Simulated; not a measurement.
**Geometry relaxation, with input and output: BN (part 2 of 2)**

BN (Cm, 2 atoms in the cell); DFT PBEsol+D3(BJ), scalar-relativistic, plane waves, PAW, no spin polarisation; cutoff 420 eV, 12×12×12 k-mesh, Gaussian smearing of 0.02 eV. The structure derives from a Materials Project entry.

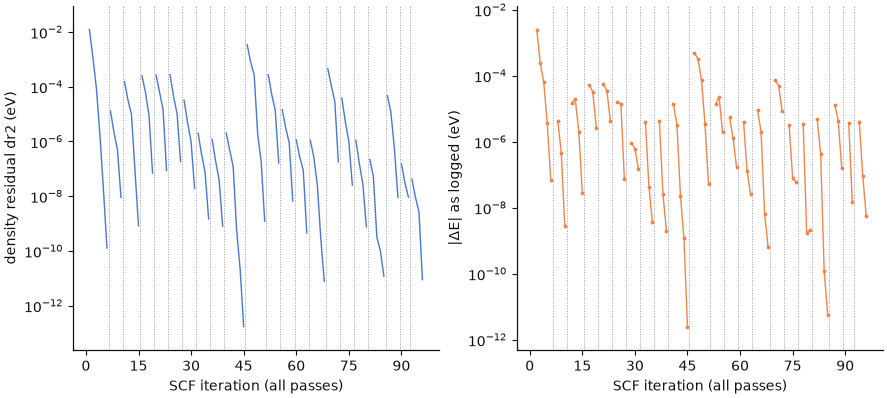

Figure 1. Convergence of the self-consistent field: density residual dr2 and size of the energy change against the SCF iteration. The dotted lines part the SCF passes of the relaxation: geometry steps, rejected trials and re-solves on a re-selected basis. The 22 passes take 3 to 6 iterations each, 96 in all.

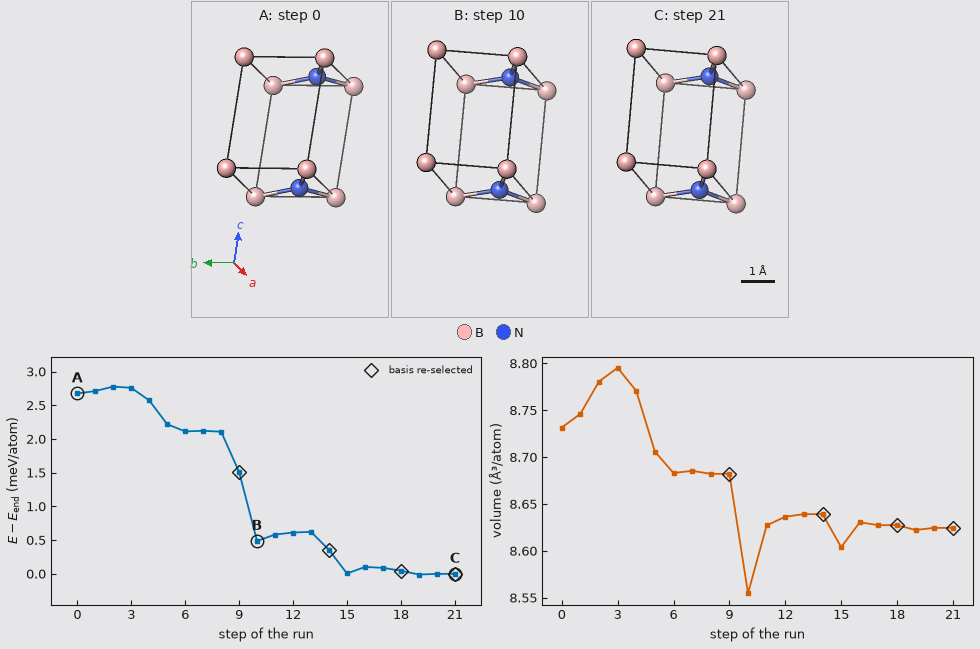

Figure 2. Frames of the relaxation (ball-and-stick view of the cell of the calculation, seen at an oblique angle) above the curves, on which the letters mark them (the first geometry is step 0 here and step 1 in the log).

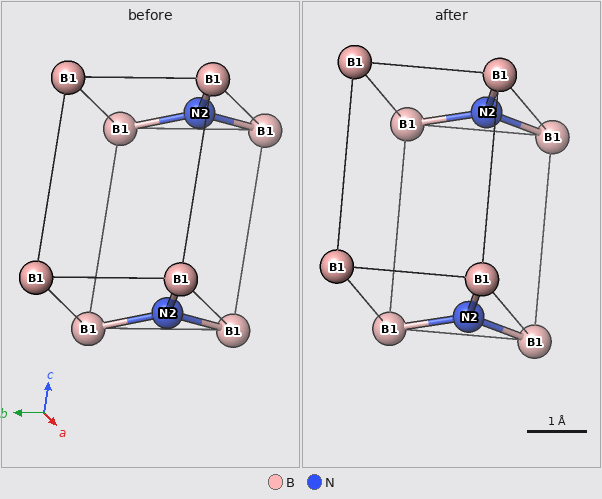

Figure 3. Before (left) and after (right) the relaxation, at one scale (ball-and-stick view of the cell of the calculation, seen at an oblique angle). The atoms keep their places relative to the cell (all moves are under 0.005 Å). The volume changes by −1.2 %, with a = b 2.499 → 2.500 Å (+0.1 %), c 3.462 → 3.494 Å (+0.9 %), α 99.2° → 90.3°, β 101.7° → 110.6°. The space group stays Cm (No. 8). After 17 geometry steps the energy has fallen by 2.7 meV per atom. The largest force component goes from 0.0028 to 0.0012 eV/Å. The pressure goes from 0.04 to 0.00 GPa. 3 further SCFs at an unchanged geometry re-selected the plane-wave basis for the new cell. The energy change given includes the shifts at the re-selections in mid-walk, which come without any move. A last SCF at the same geometry on a re-selected plane-wave basis shifts the energy by +0.0 meV per atom.

```
basis re-selected at this cell: Δ(F+E_penalty+E_count) = +1.435e-6 eV, ΔP = -0.001 GPa vs the last step (what re-selecting the basis moved, of the pressure what is left beyond the Pulay correction that the steps carried, after the strain that the cell walked since its last selection, with what the two solves' SCF thresholds leave and, on support functions, any second-order correction that the steps lacked; it is no measure of the basis error at this ecutwfc). This SCF's stress stands 4.83e-2 GPa from its target on what of the cell is left free (relax.cell.stress_tol is 5.00e-2 GPa) and its largest allowed force component is 1.24e-3 eV/Å (relax.f_tol is 5.00e-3 eV/Å): within both
SCF converged after 4 iterations
Free energy (F): -533.982458 eV
Harris-Foulkes:  -533.982458 eV  (|F-HF|=1.72e-11)
Internal energy: -533.982458 eV  (E = F + TS)
E sigma→0 (E₀):  -533.982458 eV
Fermi energy:    7.132499 eV
--- Per-component energies (eV) ---
  E_band       = -15.977010
  E_kinetic    = 183.092780
  E_local      = -325.560376  (includes V_loc(G=0)·N_el)
  E_nonlocal   = 58.059813
  E_hartree    = 102.631412
  E_xc         = -91.331944
  E_vxc        = -113.824888  (∫ρ·V_xc dr)
  E_paw        = -198.958047  (= ΣΔE_a)
  E_vpaw       = -23.007262  (= ΣTr[D̂ρ^β])
  E_aug_tail   = 0.000098  (compensation charges beyond the density's cutoff)
  E_ewald      = -261.747920
  E_disp       = -0.211083  (pairwise vdW)
  E_core_change = 0.042810  (= ΣΔE_core)
  E_smearing   = -0.000000  (= −TS)
  E_closure    = 0.000000  (closes the sum)
  Σ components = -533.982458   (vs F -533.982458, Δ=0.00e0)
--- Forces (eV/Å), atoms counted from 1 ---
  atom   1  B     -0.00123679     0.00021173     0.00013431
  atom   2  N      0.00123669    -0.00021168    -0.00013478
  max |Σ_I F_I| component: 4.72e-7 eV/Å
--- Stress (GPa, compression-positive) ---
       -0.011978       0.002503      -0.037921
        0.002505      -0.009879       0.024044
       -0.037885       0.023998       0.009719
  P = ⅓ Tr σ = -0.0040 GPa (-0.040 kbar)
--- Band table (eV; the first three rows and the last of 868) ---
  k-point 0: bands = ["-12.7150", "1.2357", "3.8588", "3.8594", "10.4372", "16.8048", "16.8115", "18.3339"]
  k-point 1: bands = ["-12.6898", "1.0059", "3.8561", "3.8572", "10.8071", "16.7977", "16.8034", "18.3095"]
  k-point 2: bands = ["-12.6194", "0.4394", "3.8506", "3.8520", "11.7775", "16.7788", "16.7821", "18.2403"]
  k-point 867: bands = ["-9.3233", "-3.6876", "0.9632", "3.7859", "9.1339", "14.9455", "19.6418", "23.4793"]
--- Relaxed structure (18 steps of the walk, 18 accepted, 4 SCFs on fresh bases) ---
  F+E_penalty+E_count = -533.98245827 eV   max|allowed force component| = 1.237e-3 eV/Å   (the final SCF, on the basis selected at the relaxed cell)
  cell:  # Å, volume = 17.2491 Å³
    - [2.488776690437246, 0.0023494924588818456, -0.23622217577078075]
    - [-1.2350596613046532, 2.160737172985856, 0.23591359939066858]
    - [-0.9289398857311368, -0.90688252301496, 3.2442881196427384]
  atoms:
    - { symbol: B, position: [0.9911986867869689, 0.9914956841817142, -0.005924005384025913] }
    - { symbol: N, position: [0.6569503132130312, 0.32438831581828664, 0.9927290053840263] }
```

### Trajectory as extended XYZ (Å, eV, eV/Å), 22 frames, from step=1 to step=22
```
2
Lattice="2.4984 -0.0021 -0.0301 -1.2437 2.1669 0.0297 -0.6636 -1.0620 3.2281" Properties=species:S:1:pos:R:3:forces:R:3 step=1 energy=-533.97711 pressure_GPa=0.04
B     1.2472    2.1526   -0.0213    0.0028   0.0014  -0.0011
N     0.5791   -0.3527    3.1962   -0.0028  -0.0014   0.0011
2
Lattice="2.4984 -0.0021 -0.0335 -1.2437 2.1668 0.0332 -0.6679 -1.0592 3.2336" Properties=species:S:1:pos:R:3:forces:R:3 step=2 energy=-533.97704 pressure_GPa=0.01
B     1.2472    2.1526   -0.0213    0.0014   0.0010   0.0011
N     0.5748   -0.3500    3.2007   -0.0014  -0.0010  -0.0011
2
Lattice="2.4984 -0.0021 -0.0514 -1.2437 2.1666 0.0516 -0.6909 -1.0450 3.2475" Properties=species:S:1:pos:R:3:forces:R:3 step=3 energy=-533.97690 pressure_GPa=-0.09
B     1.2474    2.1523   -0.0207   -0.0038  -0.0006   0.0034
N     0.5519   -0.3360    3.2086    0.0038   0.0006  -0.0034
2
Lattice="2.4981 -0.0020 -0.0792 -1.2435 2.1663 0.0799 -0.7266 -1.0235 3.2559" Properties=species:S:1:pos:R:3:forces:R:3 step=4 energy=-533.97694 pressure_GPa=-0.21
B     1.2477    2.1520   -0.0201   -0.0097  -0.0018   0.0056
N     0.5163   -0.3147    3.2077    0.0097   0.0018  -0.0056
2
Lattice="2.4973 -0.0016 -0.1075 -1.2427 2.1657 0.1084 -0.7632 -1.0020 3.2519" Properties=species:S:1:pos:R:3:forces:R:3 step=5 energy=-533.97731 pressure_GPa=-0.25
B     1.2478    2.1517   -0.0196   -0.0121  -0.0022   0.0056
N     0.4797   -0.2932    3.1941    0.0121   0.0022  -0.0056
2
Lattice="2.4959 -0.0009 -0.1245 -1.2415 2.1651 0.1250 -0.7853 -0.9896 3.2331" Properties=species:S:1:pos:R:3:forces:R:3 step=6 energy=-533.97802 pressure_GPa=-0.07
B     1.2478    2.1516   -0.0195   -0.0057  -0.0023   0.0034
N     0.4573   -0.2807    3.1692    0.0057   0.0023  -0.0034
2
Lattice="2.4958 -0.0008 -0.1199 -1.2413 2.1651 0.1200 -0.7795 -0.9937 3.2241" Properties=species:S:1:pos:R:3:forces:R:3 step=7 energy=-533.97823 pressure_GPa=0.04
B     1.2478    2.1517   -0.0198   -0.0003  -0.0013   0.0001
N     0.4630   -0.2847    3.1616    0.0003   0.0013  -0.0001
2
Lattice="2.4959 -0.0010 -0.1219 -1.2415 2.1653 0.1217 -0.7820 -0.9927 3.2250" Properties=species:S:1:pos:R:3:forces:R:3 step=8 energy=-533.97821 pressure_GPa=-0.04
B     1.2477    2.1518   -0.0200    0.0013   0.0003  -0.0001
N     0.4606   -0.2836    3.1617   -0.0013  -0.0003   0.0001
2
Lattice="2.4958 -0.0009 -0.1230 -1.2413 2.1652 0.1229 -0.7834 -0.9917 3.2244" Properties=species:S:1:pos:R:3:forces:R:3 step=9 energy=-533.97824 pressure_GPa=0.00
B     1.2477    2.1517   -0.0199    0.0006  -0.0001  -0.0001
N     0.4591   -0.2827    3.1607   -0.0006   0.0001   0.0001
2
Lattice="2.4958 -0.0009 -0.1230 -1.2413 2.1652 0.1229 -0.7834 -0.9917 3.2244" Properties=species:S:1:pos:R:3:forces:R:3 step=10 energy=-533.97944 pressure_GPa=0.07
B     1.2477    2.1517   -0.0199    0.0006  -0.0001   0.0000
N     0.4591   -0.2827    3.1607   -0.0006   0.0001   0.0000
2
Lattice="2.4913 0.0012 -0.2197 -1.2373 2.1625 0.2181 -0.9082 -0.9212 3.2087" Properties=species:S:1:pos:R:3:forces:R:3 step=11 energy=-533.98148 pressure_GPa=-0.18
B     1.2479    2.1506   -0.0202   -0.0008   0.0116  -0.0021
N     0.3337   -0.2121    3.1115    0.0008  -0.0116   0.0021
2
Lattice="2.4912 0.0013 -0.1999 -1.2372 2.1623 0.1998 -0.8825 -0.9340 3.2296" Properties=species:S:1:pos:R:3:forces:R:3 step=12 energy=-533.98129 pressure_GPa=0.06
B     1.2479    2.1507   -0.0194   -0.0016  -0.0007   0.0004
N     0.3592   -0.2249    3.1397    0.0016   0.0007  -0.0005
2
Lattice="2.4920 0.0007 -0.1947 -1.2381 2.1628 0.1946 -0.8756 -0.9376 3.2303" Properties=species:S:1:pos:R:3:forces:R:3 step=13 energy=-533.98123 pressure_GPa=-0.01
B     1.2477    2.1506   -0.0192    0.0027  -0.0006  -0.0007
N     0.3663   -0.2288    3.1422   -0.0027   0.0006   0.0007
2
Lattice="2.4920 0.0008 -0.1929 -1.2380 2.1628 0.1930 -0.8734 -0.9388 3.2307" Properties=species:S:1:pos:R:3:forces:R:3 step=14 energy=-533.98121 pressure_GPa=0.00
B     1.2478    2.1507   -0.0192    0.0015  -0.0011   0.0000
N     0.3685   -0.2299    3.1432   -0.0014   0.0011   0.0000
2
Lattice="2.4920 0.0008 -0.1929 -1.2380 2.1628 0.1930 -0.8734 -0.9388 3.2307" Properties=species:S:1:pos:R:3:forces:R:3 step=15 energy=-533.98175 pressure_GPa=0.03
B     1.2478    2.1507   -0.0192    0.0015  -0.0011   0.0000
N     0.3685   -0.2299    3.1432   -0.0015   0.0011   0.0000
2
Lattice="2.4893 0.0019 -0.2294 -1.2357 2.1611 0.2287 -0.9203 -0.9125 3.2337" Properties=species:S:1:pos:R:3:forces:R:3 step=16 energy=-533.98245 pressure_GPa=0.06
B     1.2476    2.1500   -0.0198    0.0018   0.0007  -0.0002
N     0.3210   -0.2036    3.1336   -0.0018  -0.0007   0.0002
2
Lattice="2.4898 0.0020 -0.2251 -1.2359 2.1614 0.2250 -0.9147 -0.9150 3.2409" Properties=species:S:1:pos:R:3:forces:R:3 step=17 energy=-533.98225 pressure_GPa=-0.04
B     1.2479    2.1504   -0.0193   -0.0010  -0.0001  -0.0002
N     0.3267   -0.2059    3.1425    0.0010   0.0002   0.0002
2
Lattice="2.4898 0.0019 -0.2243 -1.2360 2.1613 0.2242 -0.9136 -0.9155 3.2397" Properties=species:S:1:pos:R:3:forces:R:3 step=18 energy=-533.98228 pressure_GPa=0.00
B     1.2478    2.1502   -0.0192   -0.0003  -0.0001   0.0002
N     0.3278   -0.2065    3.1415    0.0003   0.0001  -0.0002
2
Lattice="2.4898 0.0019 -0.2243 -1.2360 2.1613 0.2242 -0.9136 -0.9155 3.2397" Properties=species:S:1:pos:R:3:forces:R:3 step=19 energy=-533.98236 pressure_GPa=0.00
B     1.2478    2.1502   -0.0192   -0.0003  -0.0001   0.0001
N     0.3278   -0.2065    3.1415    0.0003   0.0001  -0.0001
2
Lattice="2.4888 0.0024 -0.2365 -1.2350 2.1608 0.2360 -0.9294 -0.9071 3.2434" Properties=species:S:1:pos:R:3:forces:R:3 step=20 energy=-533.98248 pressure_GPa=-0.03
B     1.2479    2.1502   -0.0196   -0.0023   0.0004  -0.0007
N     0.3117   -0.1979    3.1409    0.0023  -0.0004   0.0007
2
Lattice="2.4888 0.0023 -0.2362 -1.2351 2.1607 0.2359 -0.9289 -0.9069 3.2443" Properties=species:S:1:pos:R:3:forces:R:3 step=21 energy=-533.98246 pressure_GPa=-0.00
B     1.2478    2.1501   -0.0195   -0.0013   0.0002   0.0001
N     0.3122   -0.1978    3.1420    0.0013  -0.0002  -0.0001
2
Lattice="2.4888 0.0023 -0.2362 -1.2351 2.1607 0.2359 -0.9289 -0.9069 3.2443" Properties=species:S:1:pos:R:3:forces:R:3 step=22 energy=-533.98246 pressure_GPa=-0.00
B     1.2478    2.1501   -0.0195   -0.0012   0.0002   0.0001
N     0.3122   -0.1978    3.1420    0.0012  -0.0002  -0.0001
```

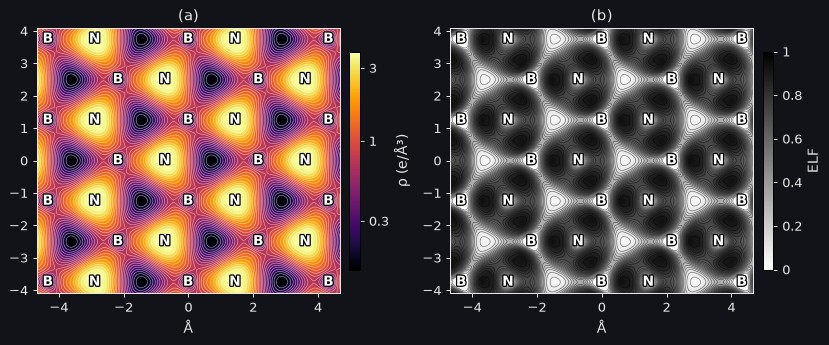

Figure 4. (a) valence pseudo-density; (b) electron localisation function on the (001) plane of the conventional cell. Atoms in the plane: B and N. B–N (1.44 Å): ρ is about 1.8 e/Å³ halfway; the ELF peaks at about 0.95 between the atoms (a shared but strongly polarised pair). Away from the nuclei the density in this plane falls to 0.14 e/Å³ at its lowest. The fields are those of the smooth PAW valence density.

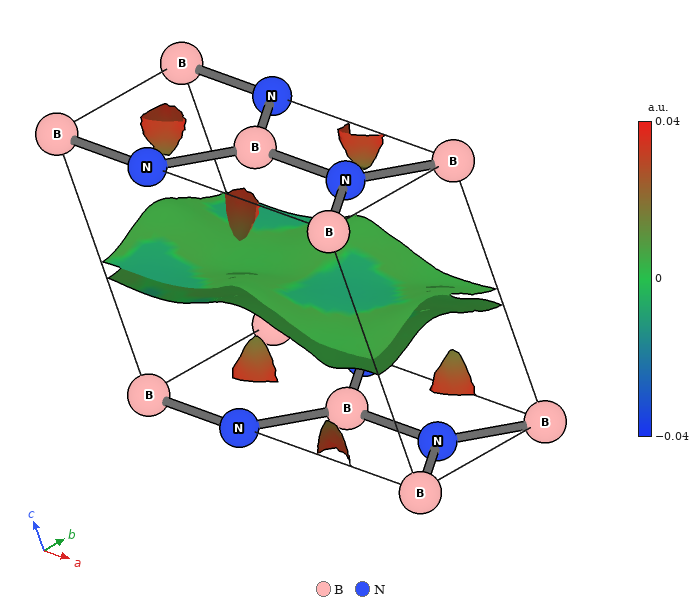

Figure 5. Non-covalent interaction (NCI) plot: the surface where the reduced density gradient is 0.5, for densities under 0.05 a.u., coloured by sign(λ₂)ρ; seen at an oblique angle. The outline is the cell set on symmetry axes. Sheets between layers or molecules: weak, van der Waals-like contact (green); inside the ring or cage of B and N: steric crowding (red) (×2).

This output came from the following input.

### Input file
```yaml
crystal:
  lattice:
    - [2.4983669253, -0.002129465, -0.0300810336]
    - [-1.2437497005, 2.1669069224, 0.0296577397]
    - [-0.663560464, -1.0619652855, 3.228080319]
  atoms:
    - { symbol: B, position: [0.9909104675, 0.991198296, -0.006474327] }
    - { symbol: "N", position: [0.6572385325, 0.324685704, 0.993279327] }
basis:
  ecutwfc: 420
kpoints:
  mp_grid: { grid: [12, 12, 12] }
hamiltonian:
  xc: pbesol
  dispersion: d3bj
scf:
  occupations: { method: gaussian, width: 0.02 }
output:
  forces: true
  stress: true
  eigenvalues: true
  write_density: true
  write_potential: true
  elf: true
  volumetric_format: npy
relax:
  adjacent_minimum: "off"
  f_tol: 0.005
  max_steps: 80
  cell: { stress_tol: 0.05 }
```

Launched with:
```bash
dft run input.yaml --threads 1 --pin off --max-ram 2560MiB --backend cpu --events-out ev --progress --plain --runs-dir out
```

### Summary

- outcome: converged
- space group (tolerance 0.01 Å): Cm (8)
- electrons treated: 8
- free energy: −533.9825 eV
- Fermi energy: 7.132 eV
- gap on the k-point mesh: 4.00 eV
- pressure: 0.00 GPa
- final volume: 17.25 Å³
- largest force (length of the vector) at the end: 0.001 eV/Å
- final cell: a = 2.500 Å, b = 2.500 Å, c = 3.494 Å, α = 90.31°, β = 110.65°, γ = 120.00°
- hardware: 1 thread of Arm Neoverse V1, 24 GiB of memory available, shared host
- wall time: 6.5 min
- peak memory: 0.48 GiB
